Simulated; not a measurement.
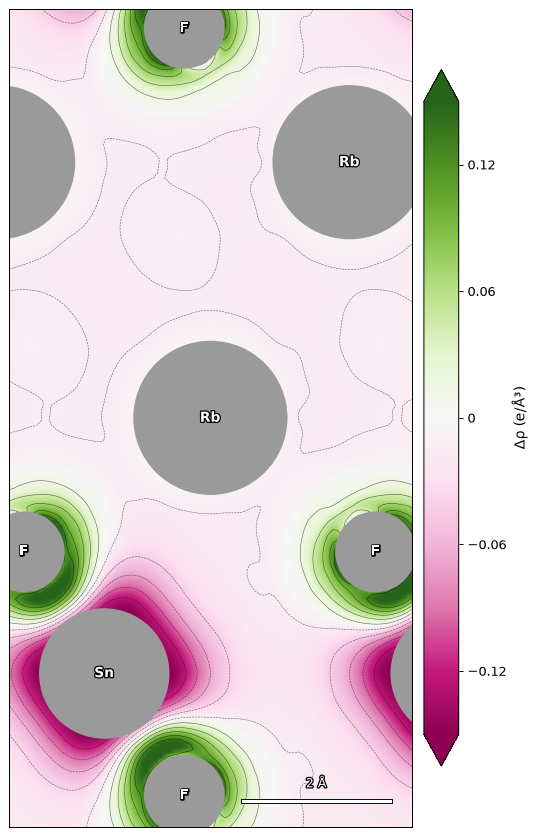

Figure 1: Rb$_{2}$SnF$_{6}$. Bonding charge density, ρ(crystal) − Σ ρ(neutral atoms): a map on the (110) plane of the conventional cell, with grey discs over the atomic cores. Cores are masked to 1.0 Å (Rb), 0.9 Å (Sn) and 0.6 Å (F).

Space group P-3m1; the calculation finds a residual pressure of about 3 GPa at this fixed cell. The cell comes from a database of computed structures, not from a measurement.

These are results of DFT PBE, scalar-relativistic, plane waves, PAW, not measurements.

Core electrons are frozen (PAW), so the fields are smoothed inside the atomic spheres.

**Where does charge go when the atoms form this crystal?**

F–Sn (1.98 Å): Δρ is about zero at the midpoint (close to a masked core, so read it with care).
- F–Rb (2.90 Å): Δρ is −0.009 e/Å³ at the midpoint, so little or no bond charge builds up halfway.
- Over the whole cell, outside the masked cores, the largest gain lies at the edge of the masked core of F, and the largest loss lies at the edge of the masked core of Sn.
- The rearranged charge, half the integral of |Δρ|, is about 0.22 e an atom.
- Bader charges: Rb +0.91, Sn +2.69 and F −0.75 e.

**Metal or insulator at this level?**

It is gapped, with a Kohn–Sham gap of 5.6 eV on the k-point mesh.

Time and hardware: the run behind this (9 atoms in its input) took 75 s of wall time on one thread of Arm Neoverse V1, with a peak memory of 0.47 GiB. Launch command: `dft run input.yaml --threads 1 --pin off --max-ram 3072MiB --backend cpu --events-out ev --progress --plain --runs-dir out`. The host was shared with other jobs. The program was a development build.
